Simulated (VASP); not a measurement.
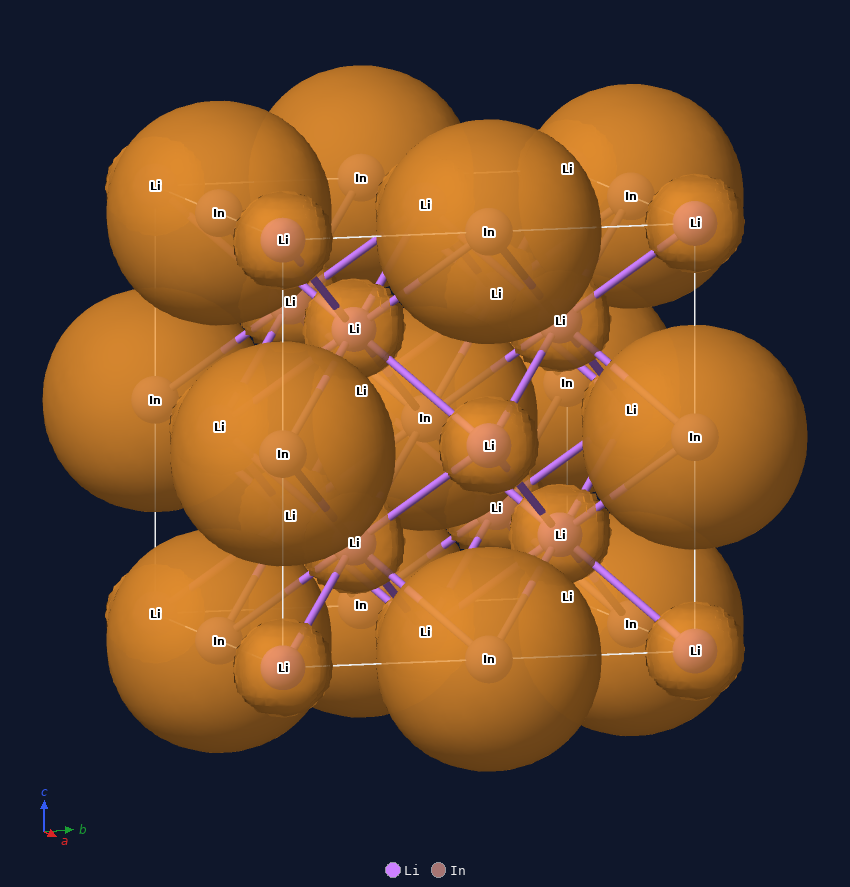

Figure 1: Li3In. Isosurface of the valence charge density (pseudo) at 0.1 e/Å³ (orange), seen slightly off an axis. Sticks mark near contacts.

Space group Fm-3m; a structure from a database of computed crystals, not necessarily the ambient phase.

Theory: Kohn-Sham DFT of a periodic cell, LDA, VASP PAW LDA potentials, recommended in VASP.

What does this surface tell about the bonding?

Answer. At this value the density breaks into separate islands; it holds about 85 % of the electrons treated as valence. It bridges none of the near contacts. It is pinched off along the shortest Li–In (2.85 Å) and Li–Li (2.85 Å) contacts. On the grid the lowest density along these lines, outside the cores, is 0.09 e/Å³ (Li–In, 2.85 Å) and 0.05 e/Å³ (Li–Li, 2.85 Å).

Timing: the LDA single point behind this (4 atoms in its input) needed 21 s on one MPI rank of Intel Xeon Platinum 8488C (Sapphire Rapids). Launch command: `mpirun -np 1 vasp_std > vasp.out`. The host was shared with other jobs.
